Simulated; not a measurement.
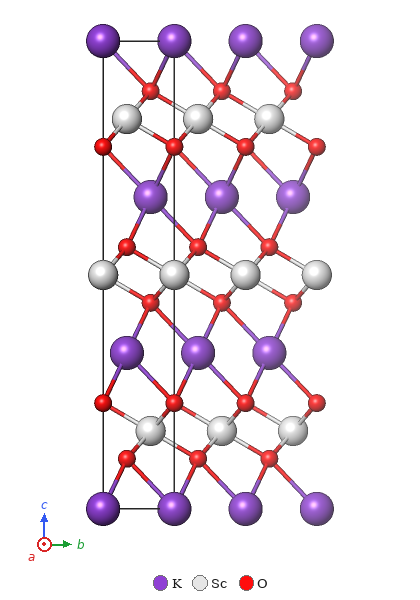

The picture looks along a close-packed row of the hexagonal mesh; c points upwards. Every atom sits on one of the three columns of the mesh; call them A, B, C in the order in which they first turn up. The sequence starts with the first layer at or above the cell's origin.

System KScO2 (space group R-3m, No. 166); source of the atomic positions: the input geometry of an electronic-structure calculation (not necessarily at equilibrium).

**Give the sequence of layers in one repeat, with element and column.**

K(A) – O(B) – Sc(C) – O(A) – K(B) – O(C) – Sc(A) – O(B) – K(C) – O(A) – Sc(B) – O(C) (twelve layers in 18.32 Å).

**How are the O layers alone stacked?**

O layers alone: BACBAC, the cubic type.

**Which positions between or in the O layers do the other atoms fill?**

Sc: three octahedral sites; K: three octahedral sites, counted in one hexagonal cell.

**What short polytype symbol fits?**

Polytype symbol O3, Delmas's symbol (site of K and number of slabs in the repeat).

Run time: the run behind this (4 atoms in its input) took 1.8 min on one thread (processor not recorded). The program was a development build.
